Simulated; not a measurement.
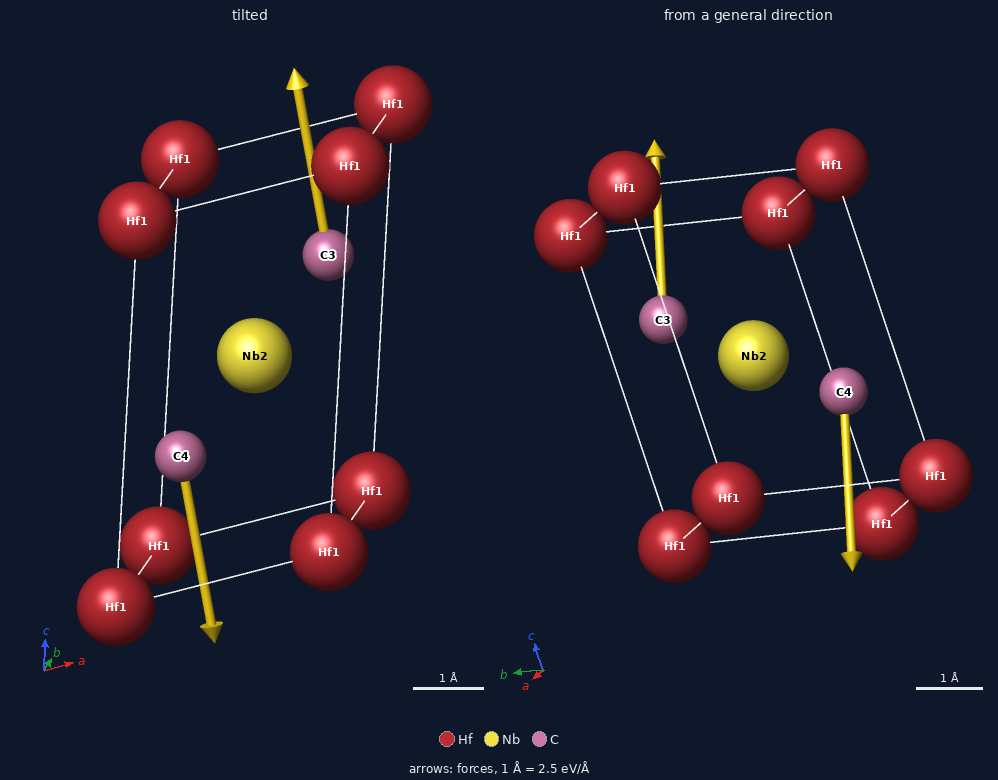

Drawn in the spheres-only manner and seen slightly off an axis and from a general direction. The cell (the run's own, in a reduced setting) is drawn as a box. The arrows are the computed forces on the atoms.

System: HfNbC2. Computational set-up: unnamed code, DFT PBE, scalar-relativistic, plane waves, PAW, E_cut = 420 eV, k-points about 0.15 Å⁻¹ apart, Gaussian smearing of 0.1 eV, no spin polarisation.

> Are the atoms in equilibrium?

No. The atoms still feel forces of up to about 6.2 eV/Å, far above a usual threshold of 0.01 to 0.03 eV/Å.

> Where does the largest force act?

C3 and C4, about 6.2 eV/Å.

The model was built from a structure listed in the Materials Project. The cell was then strained or its atoms displaced on purpose. It went into a calculation with the program.

Time and hardware: the PBE single point behind this (4 atoms in its input) needed 1.7 min on one thread (processor not recorded). The program was a development build.
